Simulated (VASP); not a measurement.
Run report: CsGeBr3, geometry relaxation (part 3 of 3)

The same run, continued: CsGeBr3 (5 atoms in the cell); Kohn-Sham DFT of a periodic cell, PBEsol, VASP PAW PBE potentials, recommended, no spin polarisation (VASP 6.6.1); cutoff 600 eV, 6×6×5 k-mesh, Gaussian smearing of 0.03 eV. The structure derives from a Materials Project entry.

Geometry of the input (Å; fractional positions):
```
3.8839  2.2424  3.2134
-3.8839  2.2424  3.2134
0.0000  -4.4847  3.2134
Cs 0.0016  0.0016  0.0016
Ge 0.4870  0.4870  0.4870
Br 0.0167  0.5063  0.5063
Br 0.5063  0.5063  0.0167
Br 0.5063  0.0167  0.5063
```

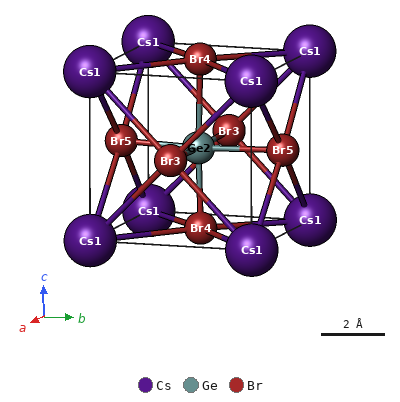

Figure 1. The geometry at step 7 of the log (ball-and-stick view of the cell of the calculation, seen slightly off an axis; atoms are numbered from 1 in the order of the input).

Parts of OUTCAR, continued:
```
--------------------------------------- Ionic step       13  -------------------------------------------

 number of electron      43.9999998 magnetization

------------------------ aborting loop because EDIFF is reached ----------------------------------------

  FORCE on cell =-STRESS in cart. coord.  units (eV):
  Direction    XX          YY          ZZ          XY          YZ          ZX
  --------------------------------------------------------------------------------------
  -------------------------------------------------------------------------------------
  Total        0.0162929      0.0162929      0.0003345      0.0000000      0.0000000      0.0000000
  in kB        0.1561489      0.1561489      0.0032057      0.0000000      0.0000000      0.0000000
  external PRESSURE =       0.1051678 kB  Pullay stress =       0.0000000 kB

 VOLUME and BASIS-vectors are now :
 -----------------------------------------------------------------------------
  energy-cutoff  :      600.00
  volume of cell :      167.17
      direct lattice vectors                 reciprocal lattice vectors
     3.878152770  2.239052545  3.208705243     0.128927360  0.074436246  0.103884062
    -3.878152770  2.239052545  3.208705243    -0.128927360  0.074436246  0.103884062
    -0.000000000 -4.478105091  3.208705243     0.000000000 -0.148872493  0.103884062

 POSITION                                       TOTAL-FORCE (eV/Angst)
 -----------------------------------------------------------------------------------
     -0.00000      0.00000      0.02370        -0.000000      0.000000      0.005539
     -0.00000      0.00000      4.69476         0.000000     -0.000000     -0.003576
     -1.90314     -1.09878      3.29799         0.000442      0.000255     -0.000654
     -0.00000      2.19756      3.29799        -0.000000     -0.000510     -0.000654
      1.90314     -1.09878      3.29799        -0.000442      0.000255     -0.000654
 -----------------------------------------------------------------------------------
    total drift:                                0.000000      0.000009      0.001784

  FREE ENERGIE OF THE ION-ELECTRON SYSTEM (eV)
  ---------------------------------------------------
  free  energy   TOTEN  =       -17.0423293968 eV

  energy  without entropy=      -17.0423293968  energy(sigma->0) =      -17.04232940

--------------------------------------- Ionic step       14  -------------------------------------------

 number of electron      43.9999998 magnetization

 Free energy of the ion-electron system (eV)
  ---------------------------------------------------
  ext. energy  EPLUGINS =         0.00000000
  ---------------------------------------------------
  free energy    TOTEN  =       -17.04234085 eV

  energy without entropy =      -17.04234085  energy(sigma->0) =      -17.04234085

 E-fermi :   1.9071     XC(G=0):  -8.4900     alpha+bet : -7.5991

 val. band max:        1.7567577063   @ k =   0.5000   0.5000   0.4000
 cond. band min:       2.7506440200   @ k =   0.5000   0.5000   0.4000
 fundamental gap:      0.9938863138
 Fermi energy:         1.9071162490

 k-point     1 :       0.0000    0.0000    0.0000
  band No.  band energies     occupation
      1     -23.1281      2.00000
      2     -23.1281      2.00000
      3     -23.1122      2.00000
      4     -23.1122      2.00000
      5     -23.1070      2.00000
      6     -19.4826      2.00000
      7     -13.6927      2.00000
      8     -12.8737      2.00000
      9     -12.8737      2.00000
     10      -6.3343      2.00000
     11      -6.3343      2.00000
     12      -6.3332      2.00000
     13      -5.2074      2.00000
     14      -3.3208      2.00000
     15      -3.3208      2.00000
     16      -3.0646      2.00000
     17      -0.6973      2.00000
     18      -0.6973      2.00000
     19      -0.6410      2.00000
     20      -0.4050      2.00000
     21      -0.4020      2.00000
     22      -0.4020      2.00000
     23       4.8677      0.00000
     24       5.5549      0.00000
     25       5.5549      0.00000
     26       6.0361      0.00000

 k-point     2 :       0.1667   -0.0000    0.0000
  band No.  band energies     occupation
      1     -23.1281      2.00000
      2     -23.1278      2.00000
      3     -23.1122      2.00000
      4     -23.1122      2.00000
      5     -23.1070      2.00000
      6     -19.4816      2.00000
      7     -13.6546      2.00000
      8     -12.9202      2.00000
      9     -12.8726      2.00000
     10      -6.3241      2.00000
     11      -6.3239      2.00000
     12      -6.3174      2.00000
     13      -5.5227      2.00000
     14      -3.3013      2.00000
     15      -3.2925      2.00000
     16      -2.5353      2.00000
     17      -0.7693      2.00000
     18      -0.7512      2.00000
     19      -0.6881      2.00000
     20      -0.5121      2.00000
     21      -0.4600      2.00000
     22      -0.4040      2.00000
     23       5.2246      0.00000
     24       5.7836      0.00000
     25       5.8349      0.00000
     26       6.1277      0.00000

 k-point     3 :       0.3333   -0.0000   -0.0000
  band No.  band energies     occupation
      1     -23.1281      2.00000
      2     -23.1272      2.00000
      3     -23.1123      2.00000
      4     -23.1122      2.00000
      5     -23.1071      2.00000
      6     -19.4796      2.00000
      7     -13.5587      2.00000
      8     -13.0327      2.00000
      9     -12.8703      2.00000
     10      -6.3035      2.00000
     11      -6.3026      2.00000
     12      -6.2884      2.00000
     13      -5.9434      2.00000
     14      -3.2607      2.00000
     15      -3.2453      2.00000
     16      -1.7621      2.00000
     17      -0.9030      2.00000
     18      -0.8544      2.00000
     19      -0.7879      2.00000
     20      -0.6187      2.00000
     21      -0.5676      2.00000
     22      -0.2141      2.00000
     23       4.6725      0.00000
     24       6.0447      0.00000
     25       6.4221      0.00000
     26       6.5004      0.00000

 k-point     4 :       0.5000   -0.0000    0.0000
  band No.  band energies     occupation
      1     -23.1281      2.00000
      2     -23.1269      2.00000
      3     -23.1123      2.00000
      4     -23.1122      2.00000
      5     -23.1071      2.00000
      6     -19.4787      2.00000
      7     -13.4908      2.00000
      8     -13.1089      2.00000
      9     -12.8692      2.00000
     10      -6.2930      2.00000
     11      -6.2889      2.00000
     12      -6.2828      2.00000
     13      -6.0984      2.00000
     14      -3.2396      2.00000
     15      -3.2210      2.00000
     16      -1.5746      2.00000
     17      -0.9668      2.00000
     18      -0.9048      2.00000
     19      -0.8386      2.00000
     20      -0.6670      2.00000
     21      -0.6180      2.00000
     22       0.2482      2.00000
     23       3.6921      0.00000
     24       6.5088      0.00000
     25       6.7599      0.00000
     26       6.9259      0.00000

 k-point     5 :       0.1667    0.1667    0.0000
  band No.  band energies     occupation
      1     -23.1280      2.00000
      2     -23.1277      2.00000
      3     -23.1122      2.00000
      4     -23.1122      2.00000
      5     -23.1071      2.00000
      6     -19.4807      2.00000
      7     -13.6175      2.00000
      8     -12.9360      2.00000
      9     -12.8976      2.00000
     10      -6.3318      2.00000
     11      -6.3145      2.00000
     12      -6.3008      2.00000
     13      -5.8084      2.00000
     14      -3.2926      2.00000
     15      -2.9406      2.00000
     16      -2.3612      2.00000
     17      -0.9722      2.00000
     18      -0.7939      2.00000
     19      -0.6225      2.00000
     20      -0.5764      2.00000
     21      -0.4563      2.00000
     22      -0.3755      2.00000
     23       5.5066      0.00000
     24       5.9100      0.00000
     25       6.0321      0.00000
     26       6.2027      0.00000

 [... the levels of 18 k-points are left out ...]

 k-point    24 :      -0.1667    0.1667    0.2000
  band No.  band energies     occupation
      1     -23.1277      2.00000
      2     -23.1275      2.00000
      3     -23.1122      2.00000
      4     -23.1122      2.00000
      5     -23.1071      2.00000
      6     -19.4794      2.00000
      7     -13.5622      2.00000
      8     -12.9538      2.00000
      9     -12.9382      2.00000
     10      -6.3298      2.00000
     11      -6.3278      2.00000
     12      -6.2740      2.00000
     13      -6.1371      2.00000
     14      -3.0107      2.00000
     15      -2.8321      2.00000
     16      -2.0635      2.00000
     17      -1.0574      2.00000
     18      -1.0033      2.00000
     19      -0.7039      2.00000
     20      -0.5123      2.00000
     21      -0.4007      2.00000
     22      -0.3364      2.00000
     23       5.6619      0.00000
     24       5.8283      0.00000
     25       5.9428      0.00000
     26       6.2563      0.00000

 [... further k-points ...]

------------------------ aborting loop because EDIFF is reached ----------------------------------------

  FORCE on cell =-STRESS in cart. coord.  units (eV):
  Direction    XX          YY          ZZ          XY          YZ          ZX
  --------------------------------------------------------------------------------------
  -------------------------------------------------------------------------------------
  Total        0.0056235      0.0056235     -0.0006769      0.0000000     -0.0000000      0.0000000
  in kB        0.0538885      0.0538885     -0.0064869      0.0000000     -0.0000000      0.0000000
  external PRESSURE =       0.0337634 kB  Pullay stress =       0.0000000 kB

 VOLUME and BASIS-vectors are now :
 -----------------------------------------------------------------------------
  energy-cutoff  :      600.00
  volume of cell :      167.19
      direct lattice vectors                 reciprocal lattice vectors
     3.878931938  2.239502399  3.207769898     0.128901463  0.074421294  0.103914353
    -3.878931938  2.239502399  3.207769898    -0.128901463  0.074421294  0.103914353
    -0.000000000 -4.479004797  3.207769898     0.000000000 -0.148842588  0.103914353

 POSITION                                       TOTAL-FORCE (eV/Angst)
 -----------------------------------------------------------------------------------
     -0.00000      0.00000      0.02501        -0.000000      0.000000      0.004668
     -0.00000      0.00000      4.69330         0.000000     -0.000000     -0.003405
     -1.90374     -1.09912      3.29663         0.001365      0.000788     -0.000421
     -0.00000      2.19825      3.29663        -0.000000     -0.001576     -0.000421
      1.90374     -1.09912      3.29663        -0.001365      0.000788     -0.000421
 -----------------------------------------------------------------------------------
    total drift:                               -0.000000      0.000009      0.002274

  FREE ENERGIE OF THE ION-ELECTRON SYSTEM (eV)
  ---------------------------------------------------
  free  energy   TOTEN  =       -17.0423408535 eV

  energy  without entropy=      -17.0423408535  energy(sigma->0) =      -17.04234085

 reached required accuracy - stopping structural energy minimisation
```

CONTCAR:
```
CsGeBr3
   1.00000000000000
     3.8789319379922556    2.2395023985659424    3.2077698979976388
    -3.8789319379922556    2.2395023985659424    3.2077698979976388
    -0.0000000000000000   -4.4790047970321876    3.2077698979977622
  Cs              Ge              Br
     1     1     3
Direct
     0.0025990365162342    0.0025990365162342    0.0025990365162341
     0.4877007441318324    0.4877007441318324    0.4877007441318324
     0.0153739927747396    0.5061631132885936    0.5061631132885936
     0.5061631132885936    0.5061631132885936    0.0153739927747396
     0.5061631132885936    0.0153739927747396    0.5061631132885936

  0.00000000E+00  0.00000000E+00  0.00000000E+00
  0.00000000E+00  0.00000000E+00  0.00000000E+00
  0.00000000E+00  0.00000000E+00  0.00000000E+00
  0.00000000E+00  0.00000000E+00  0.00000000E+00
  0.00000000E+00  0.00000000E+00  0.00000000E+00
```

Trajectory as extended XYZ (Å, eV, eV/Å), 14 frames, from step=0 to step=13:
```
5
Lattice="3.8839 2.2424 3.2134 -3.8839 2.2424 3.2134 0.0000 -4.4847 3.2134" Properties=species:S:1:pos:R:3:forces:R:3 step=0 energy=-17.04215
Cs    0.0000    0.0000    0.0159    0.0000   0.0000   0.0091
Ge    0.0000    0.0000    4.6948    0.0000   0.0000   0.0077
Br   -1.9018   -1.0980    3.3077   -0.0042  -0.0024  -0.0056
Br    0.0000    2.1961    3.3077    0.0000   0.0048  -0.0056
Br    1.9018   -1.0980    3.3077    0.0042  -0.0024  -0.0056
5
Lattice="3.8827 2.2417 3.2127 -3.8827 2.2417 3.2127 0.0000 -4.4834 3.2127" Properties=species:S:1:pos:R:3:forces:R:3 step=1 energy=-17.04218
Cs    0.0000    0.0000    0.0163    0.0000   0.0000   0.0089
Ge    0.0000    0.0000    4.6942    0.0000   0.0000   0.0088
Br   -1.9015   -1.0978    3.3067   -0.0051  -0.0030  -0.0059
Br    0.0000    2.1956    3.3067    0.0000   0.0059  -0.0059
Br    1.9015   -1.0978    3.3067    0.0051  -0.0030  -0.0059
5
Lattice="3.8818 2.2412 3.2122 -3.8818 2.2412 3.2122 0.0000 -4.4823 3.2122" Properties=species:S:1:pos:R:3:forces:R:3 step=2 energy=-17.04220
Cs    0.0000    0.0000    0.0167    0.0000   0.0000   0.0089
Ge    0.0000    0.0000    4.6937    0.0000   0.0000   0.0100
Br   -1.9012   -1.0976    3.3059   -0.0059  -0.0034  -0.0063
Br    0.0000    2.1953    3.3059    0.0000   0.0069  -0.0063
Br    1.9012   -1.0976    3.3059    0.0059  -0.0034  -0.0063
5
Lattice="3.8799 2.2401 3.2110 -3.8799 2.2401 3.2110 0.0000 -4.4801 3.2110" Properties=species:S:1:pos:R:3:forces:R:3 step=3 energy=-17.04220
Cs    0.0000    0.0000    0.0174    0.0000   0.0000   0.0087
Ge    0.0000    0.0000    4.6926    0.0000   0.0000   0.0124
Br   -1.9006   -1.0973    3.3043   -0.0076  -0.0044  -0.0070
Br    0.0000    2.1946    3.3043    0.0000   0.0088  -0.0070
Br    1.9006   -1.0973    3.3043    0.0076  -0.0044  -0.0070
5
Lattice="3.8810 2.2407 3.2117 -3.8810 2.2407 3.2117 0.0000 -4.4813 3.2117" Properties=species:S:1:pos:R:3:forces:R:3 step=4 energy=-17.04220
Cs    0.0000    0.0000    0.0170    0.0000   0.0000   0.0086
Ge    0.0000    0.0000    4.6932    0.0000   0.0000   0.0119
Br   -1.9009   -1.0975    3.3052   -0.0067  -0.0039  -0.0068
Br    0.0000    2.1950    3.3052    0.0000   0.0078  -0.0068
Br    1.9009   -1.0975    3.3052    0.0067  -0.0039  -0.0068
5
Lattice="3.8804 2.2404 3.2113 -3.8804 2.2404 3.2113 0.0000 -4.4807 3.2113" Properties=species:S:1:pos:R:3:forces:R:3 step=5 energy=-17.04220
Cs    0.0000    0.0000    0.0172    0.0000   0.0000   0.0088
Ge    0.0000    0.0000    4.6929    0.0000   0.0000   0.0117
Br   -1.9007   -1.0974    3.3048   -0.0072  -0.0041  -0.0068
Br    0.0000    2.1948    3.3048    0.0000   0.0083  -0.0068
Br    1.9007   -1.0974    3.3048    0.0072  -0.0041  -0.0068
5
Lattice="3.8808 2.2406 3.2116 -3.8808 2.2406 3.2116 0.0000 -4.4812 3.2116" Properties=species:S:1:pos:R:3:forces:R:3 step=6 energy=-17.04220
Cs    0.0000    0.0000    0.0171    0.0000   0.0000   0.0086
Ge    0.0000    0.0000    4.6931    0.0000   0.0000   0.0121
Br   -1.9009   -1.0975    3.3051   -0.0069  -0.0040  -0.0069
Br    0.0000    2.1949    3.3051    0.0000   0.0079  -0.0069
Br    1.9009   -1.0975    3.3051    0.0069  -0.0040  -0.0069
5
Lattice="3.8806 2.2405 3.2115 -3.8806 2.2405 3.2115 -0.0000 -4.4809 3.2115" Properties=species:S:1:pos:R:3:forces:R:3 step=7 energy=-17.04223
Cs    0.0000    0.0000    0.0176    0.0000   0.0000   0.0084
Ge    0.0000    0.0000    4.6937    0.0000   0.0000   0.0094
Br   -1.9011   -1.0976    3.3047   -0.0058  -0.0033  -0.0059
Br    0.0000    2.1952    3.3047    0.0000   0.0067  -0.0059
Br    1.9011   -1.0976    3.3047    0.0058  -0.0033  -0.0059
5
Lattice="3.8800 2.2401 3.2114 -3.8800 2.2401 3.2114 -0.0000 -4.4803 3.2114" Properties=species:S:1:pos:R:3:forces:R:3 step=8 energy=-17.04229
Cs    0.0000    0.0000    0.0193    0.0000   0.0000   0.0076
Ge    0.0000    0.0000    4.6954    0.0000   0.0000   0.0028
Br   -1.9019   -1.0981    3.3033   -0.0030  -0.0017  -0.0035
Br    0.0000    2.1961    3.3033    0.0000   0.0034  -0.0035
Br    1.9019   -1.0981    3.3033    0.0030  -0.0017  -0.0035
5
Lattice="3.8789 2.2395 3.2111 -3.8789 2.2395 3.2111 -0.0000 -4.4789 3.2111" Properties=species:S:1:pos:R:3:forces:R:3 step=9 energy=-17.04231
Cs    0.0000    0.0000    0.0226    0.0000   0.0000   0.0059
Ge    0.0000    0.0000    4.6988    0.0000   0.0000  -0.0093
Br   -1.9035   -1.0990    3.3007    0.0024   0.0014   0.0011
Br    0.0000    2.1979    3.3007    0.0000  -0.0028   0.0011
Br    1.9035   -1.0990    3.3007   -0.0024   0.0014   0.0011
5
Lattice="3.8792 2.2397 3.2112 -3.8792 2.2397 3.2112 -0.0000 -4.4793 3.2112" Properties=species:S:1:pos:R:3:forces:R:3 step=10 energy=-17.04231
Cs    0.0000    0.0000    0.0216    0.0000   0.0000   0.0064
Ge    0.0000    0.0000    4.6978    0.0000   0.0000  -0.0056
Br   -1.9030   -1.0987    3.3015    0.0008   0.0005  -0.0003
Br    0.0000    2.1974    3.3015    0.0000  -0.0009  -0.0003
Br    1.9030   -1.0987    3.3015   -0.0008   0.0005  -0.0003
5
Lattice="3.8786 2.2393 3.2097 -3.8786 2.2393 3.2097 -0.0000 -4.4786 3.2097" Properties=species:S:1:pos:R:3:forces:R:3 step=11 energy=-17.04233
Cs    0.0000    0.0000    0.0229    0.0000   0.0000   0.0059
Ge    0.0000    0.0000    4.6960    0.0000   0.0000  -0.0045
Br   -1.9031   -1.0987    3.2994    0.0006   0.0003  -0.0005
Br    0.0000    2.1975    3.2994    0.0000  -0.0007  -0.0005
Br    1.9031   -1.0987    3.2994   -0.0006   0.0003  -0.0005
5
Lattice="3.8782 2.2391 3.2087 -3.8782 2.2391 3.2087 -0.0000 -4.4781 3.2087" Properties=species:S:1:pos:R:3:forces:R:3 step=12 energy=-17.04233
Cs    0.0000    0.0000    0.0237    0.0000   0.0000   0.0055
Ge    0.0000    0.0000    4.6948    0.0000   0.0000  -0.0036
Br   -1.9031   -1.0988    3.2980    0.0004   0.0003  -0.0007
Br    0.0000    2.1976    3.2980    0.0000  -0.0005  -0.0007
Br    1.9031   -1.0988    3.2980   -0.0004   0.0003  -0.0007
5
Lattice="3.8789 2.2395 3.2078 -3.8789 2.2395 3.2078 -0.0000 -4.4790 3.2078" Properties=species:S:1:pos:R:3:forces:R:3 step=13 energy=-17.04234
Cs    0.0000    0.0000    0.0250    0.0000   0.0000   0.0047
Ge    0.0000    0.0000    4.6933    0.0000   0.0000  -0.0034
Br   -1.9037   -1.0991    3.2966    0.0014   0.0008  -0.0004
Br    0.0000    2.1982    3.2966    0.0000  -0.0016  -0.0004
Br    1.9037   -1.0991    3.2966   -0.0014   0.0008  -0.0004
```

Key numbers:

| quantity | value |
| --- | --- |
| outcome | converged |
| space group (tolerance 0.01 Å) | R3m (160) |
| electrons treated | 44 |
| free energy | −17.0423 eV |
| Fermi energy | 1.907 eV |
| gap on the k-point mesh | 0.99 eV |
| pressure | 0.00 GPa |
| final volume | 167.19 Å³ |
| largest force (length of the vector) at the end | 0.005 eV/Å |
| final cell | a = 5.509 Å, b = 5.509 Å, c = 5.509 Å, α = 89.51°, β = 89.51°, γ = 89.51° |
| hardware | 2 threads of Intel Xeon (Sapphire Rapids), 256 GiB of memory available, shared host |
| wall time | 13 min (CPU time 26 min) |
| peak memory | 0.55 GiB |
